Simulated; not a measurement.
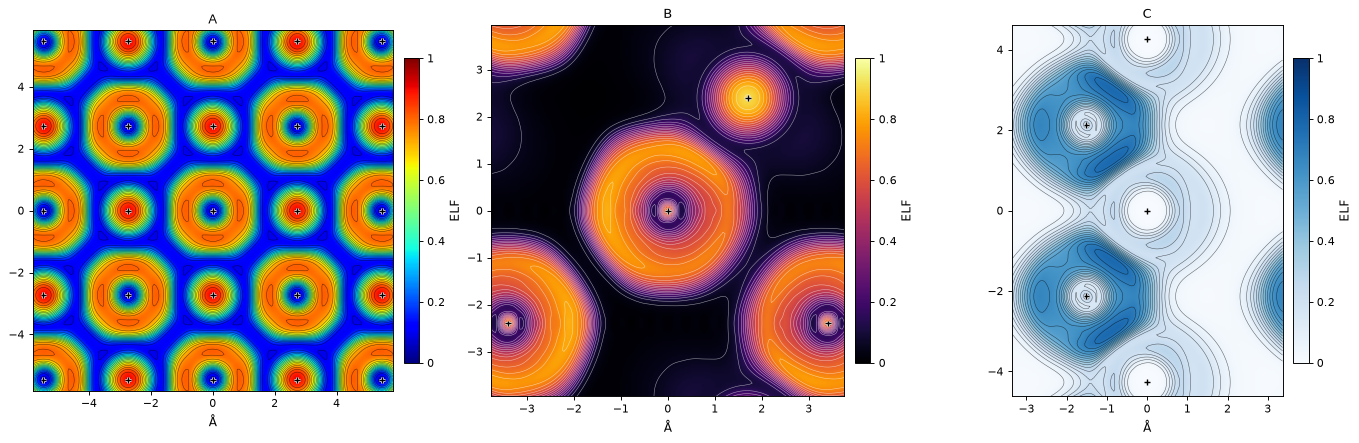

The electron localisation function of 3 systems, each on a plane through atoms (crosses mark nuclei in the plane).

Method: Kohn-Sham DFT of a periodic cell, HSE06 form with a typed share of exact exchange, built-in PAW.

System 1: InAs, the (011) plane of the conventional cell. Space group F-43m; computed pressure about 2 GPa in this cell.

```xyz
8
Lattice="6.0360 0.0000 0.0000 0.0000 0.0000 -6.0360 0.0000 6.0360 0.0000" Properties=species:S:1:pos:R:3 pbc="T T T"
In    3.0180    0.0000   -3.0180
In    0.0000    3.0180   -3.0180
In    0.0000    0.0000    0.0000
In    3.0180    3.0180    0.0000
As    4.5270    1.5090   -4.5270
As    1.5090    4.5270   -4.5270
As    1.5090    1.5090   -1.5090
As    4.5270    4.5270   -1.5090
```

System 2: MnSe, the (010) plane of the conventional cell. Space group Fm-3m; a cell that goes back to a database of computed crystals (as listed there, or changed since), not necessarily the ambient phase; spin-polarised.

```yaml
crystal:
  lattice:
    - [5.46858, 0.00000, 0.00000]
    - [0.00000, 5.46858, 0.00000]
    - [0.00000, 0.00000, 5.46858]
  atoms:
    - { symbol: Se, position: [0.50000, 0.00000, 0.00000] }
    - { symbol: Se, position: [0.00000, 0.50000, 0.00000] }
    - { symbol: Se, position: [0.00000, 0.00000, 0.50000] }
    - { symbol: Se, position: [0.50000, 0.50000, 0.50000] }
    - { symbol: Mn, position: [0.00000, 0.00000, 0.00000] }
    - { symbol: Mn, position: [0.50000, 0.50000, 0.00000] }
    - { symbol: Mn, position: [0.50000, 0.00000, 0.50000] }
    - { symbol: Mn, position: [0.00000, 0.50000, 0.50000] }
```

System 3: MnI2, the (110) plane of the conventional cell. Space group P-3m1; not relaxed (largest force 0.4 eV/Å); spin-polarised.

```
I Mn
1.0
     4.16000    0.00000    0.00000
    -2.08000    3.60267    0.00000
     0.00000    0.00000    6.82000
I Mn
2 1
Direct
  0.66667 0.33333 0.75000
  0.33333 0.66667 0.25000
  0.00000 0.00000 0.00000
```

Q: Match each panel to its system.

A: Panel A is system 2, MnSe: the plane holds Se and Mn. Mn–Se (2.73 Å): the ELF is about 0.50 at the midpoint. Panel B is system 3, MnI2: the plane holds I and Mn. Mn–I (2.95 Å): the ELF peaks at about 0.75 in the valence shell of I, 1.3 Å from its nucleus, and is about 0.60 at the midpoint. Panel C is system 1, InAs: the plane holds In and As. In–As (2.61 Å): the ELF peaks at about 0.80 between the atoms; a covalent bond.

Timing: 3 timed runs behind this (inputs of 2 to 3 atoms) needed 11 to 53 s of wall time each, on 2 threads of Arm Neoverse V2 or Intel Xeon Platinum 8259CL (Skylake/Cascade Lake). Launch command: `dft run input.yaml --threads 2 --pin off --max-ram 5632MiB --backend cpu --events-out ev --progress --plain --runs-dir out`. The hosts were shared with other jobs. The program was a development build.
